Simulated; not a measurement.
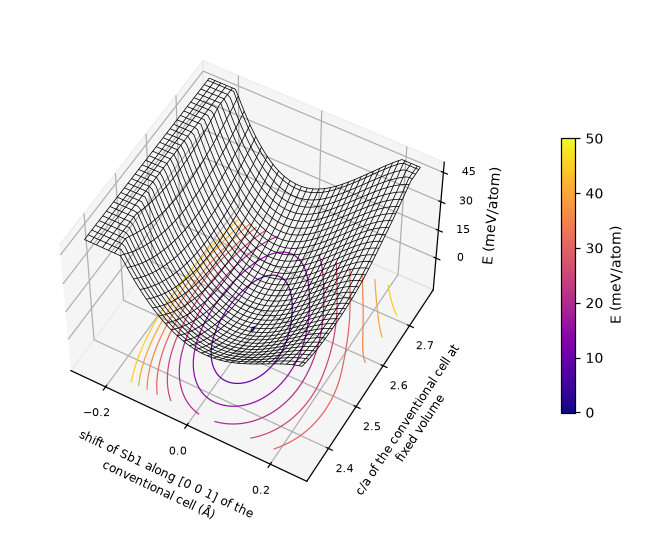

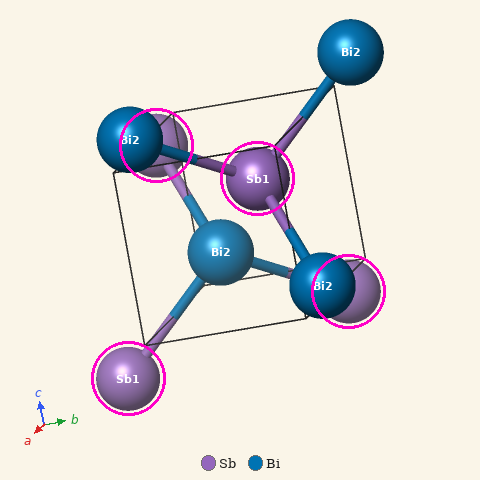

Energy landscape of BiSb (R3m, No. 160; 2 atoms in the cell). The energy is mapped over a free internal coordinate and the cell. The first coordinate is: shift of Sb1 along [0 0 1] of the conventional cell, Cartesian (0 0 −1), its symmetry partners moved as symmetry demands (measured in the relaxed cell); the second: c/a of the conventional cell at fixed volume. Nothing is relaxed (all other coordinates fixed). Grid: 7 × 7 points. Points are written as (first, second). All energies are given in meV/atom relative to the lowest grid point. The band gap closes in part of the range. These are results of DFT LDA, scalar-relativistic, plane waves, PAW, not measurements. Settings: cutoff 420 eV, k-mesh 9×9×9, gaussian smearing 0.03 eV, no spin polarisation.

The picture shows a relief with its contours projected below, the highest walls cut off. Between grid points the surface is interpolated. The second picture is the structure at the lowest point

What does the map say about the system?

Answer. The lowest grid point is at (0.000 Å, 2.558). It is the only kind of minimum in the scanned range. The highest grid point, (−0.250 Å, 2.762), lies 90 meV/atom above the lowest. Round the minimum the valley is somewhat tilted: raising the first coordinate shifts the best value of the second coordinate downwards (coupling k₁₂/√(k₁₁k₂₂) about 0.3).

Each point was launched as `dft run input.yaml --threads 1 --pin off --max-ram 2048MiB --backend cpu --events-out ev --progress --plain --runs-dir out`. The whole map (49 points run) took 10 min on 1 thread of Arm Neoverse V1 (shared host).
